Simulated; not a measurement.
System: AlF2 on a slab of content Ti.

Starting cell:
```yaml
crystal:
  lattice:
    - [5.71030, 0.00000, 0.00000]
    - [0.00000, 5.71030, 0.00000]
    - [0.00000, 0.00000, 23.05670]
  atoms:
    - { symbol: Ti, position: [0.25000, 0.25000, 0.36866] }
    - { symbol: Ti, position: [0.25000, 0.75000, 0.36866] }
    - { symbol: Ti, position: [0.75000, 0.25000, 0.36866] }
    - { symbol: Ti, position: [0.75000, 0.75000, 0.36866] }
    - { symbol: Ti, position: [0.50000, 0.50000, 0.45622] }
    - { symbol: Ti, position: [0.50000, 0.00000, 0.45622] }
    - { symbol: Ti, position: [0.00000, 0.50000, 0.45622] }
    - { symbol: Ti, position: [0.00000, 0.00000, 0.45622] }
    - { symbol: Ti, position: [0.75000, 0.75000, 0.54931] }
    - { symbol: Ti, position: [0.75000, 0.25000, 0.54931] }
    - { symbol: Ti, position: [0.25000, 0.75000, 0.54931] }
    - { symbol: Ti, position: [0.25000, 0.25000, 0.54931] }
    - { symbol: Ti, position: [0.00000, 0.00000, 0.63210] }
    - { symbol: Ti, position: [0.00000, 0.50000, 0.63210] }
    - { symbol: Ti, position: [0.50000, 0.00000, 0.63210] }
    - { symbol: Ti, position: [0.50000, 0.50000, 0.63210] }
```

Computed with an electronic-structure code: adsorption at several starting sites on a slab cut from the named crystal, one adsorbate a surface cell, the lower planes held, the adsorption energy counts from the clean slab and the free, spin-polarised adsorbate, negative where bound, plane waves with PAW datasets, Γ-centred k mesh. Level: PBE with D3(BJ), no spin polarisation.

```
                   setting             value
           crystal formula                Ti
crystal space group number               225
            Miller index h                 1
            Miller index k                 0
            Miller index l                 0
                 top plane                Ti
              bottom plane                Ti
                    planes                 4
              surface cell            (2, 2)
     slab thickness as cut            6.06 Å
                    vacuum              17 Å
              surface area          32.61 Å²
               wave cutoff            420 eV
                    k mesh             5×5×1
               occupations          Gaussian
            smearing width            0.1 eV
                  boundary  dipole corrected
                 adsorbate              AlF2
```

Sites are named by a rule of distances and placed in fractions of the cell vectors a and b; the slab's top layers relax too; key: 1 = top site at (0.00, 0.00); 2 = bridge site at (0.00, 0.25).

Predict the adsorption energy of each starting site.

Among these starts the lowest is no. 2, at −2.892 eV; no. 1 is 0.209 eV higher. The height over highest slab atom, in Å, is 2.446 for no. 1 and 2.373 for no. 2. The dipole change, in e Å, is −0.406 for no. 1 and −0.316 for no. 2.

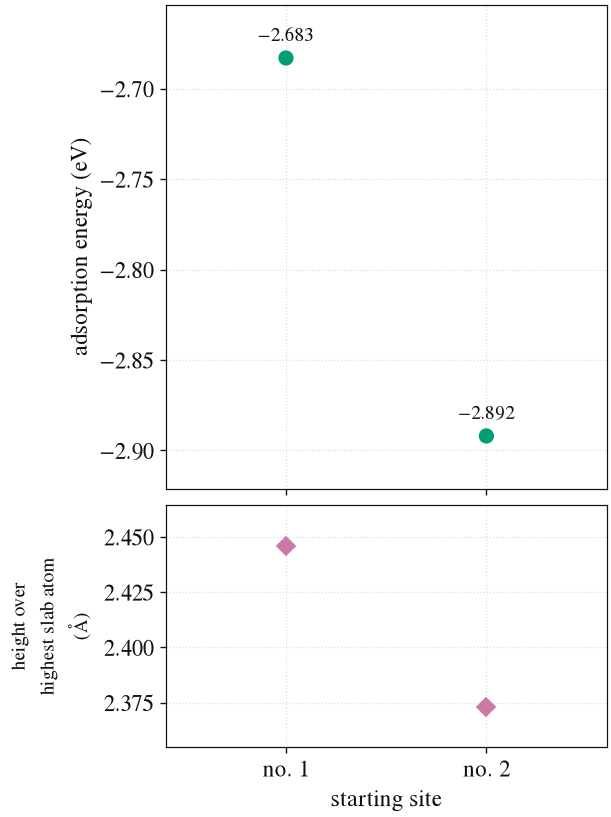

Note: no spin polarisation, a magnetic state may lie lower; xc potential rough in thin density.

Cost: 3 timed runs behind this (PBE+D3(BJ) relaxation; inputs of 16 to 19 atoms) took 27 s to 2.5 min of wall time each, on 4 threads of AMD EPYC 9R45 (Zen 5). Launch command: `dft run input.yaml --threads 4 --pin off --max-ram 10240MiB --backend cpu --events-out ev --progress --plain --runs-dir out`. The hosts were shared with other jobs. The program was a development build.
